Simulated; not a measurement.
Cell and atoms:

```
CELL_PARAMETERS angstrom
3.23221 0.00000 0.00000
0.00000 3.23221 0.00000
0.00000 0.00000 5.01787
ATOMIC_POSITIONS crystal
Zr 0.00000 0.50000 0.50000
Zr 0.50000 0.00000 0.00000
H 0.50000 0.50000 0.25000
H 0.50000 0.50000 0.75000
```

Question: Give a crystallographic description of this input.

Answer: Chemical formula ZrH. The space group is P4_2/mmc (No. 131); the lattice is primitive tetragonal. Cell content 2 Zr, 2 H; Z = 2. Zr bonds to four H in a distorted square planar arrangement at 2.05 Å. About every H there are four Zr in a tetrahedral arrangement at 2.05 Å. Some metal-metal contacts may not be counted. The bonds build a three-dimensional framework.

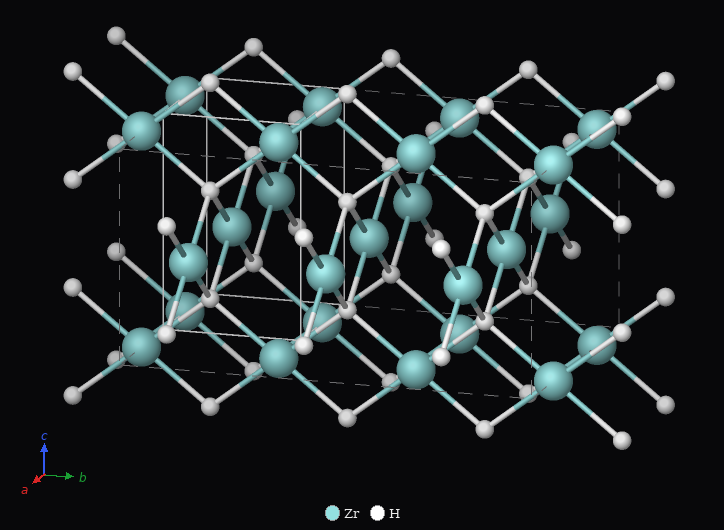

Ball-and-stick drawing of the structure, looking slightly off an axis. The conventional unit cell (solid box) is repeated to 2×3×1 cells. A few atoms beyond the faces are included. Colours: zirconium light teal, hydrogen white.

Provenance: a structure listed in the Materials Project. Atoms and cell were optimised with DFT PBE, scalar-relativistic, plane waves, PAW.

Cost: the PBE cell relaxation behind this (4 atoms in its input) needed 42 s (wall time) on one thread of Arm Neoverse V1, with a peak memory of 0.46 GiB. Command: `dft run input.yaml --threads 1 --pin off --max-ram 2560MiB --backend cpu --events-out ev --progress --plain --runs-dir out`. The host was shared, so the time is rough. The program was a development build.
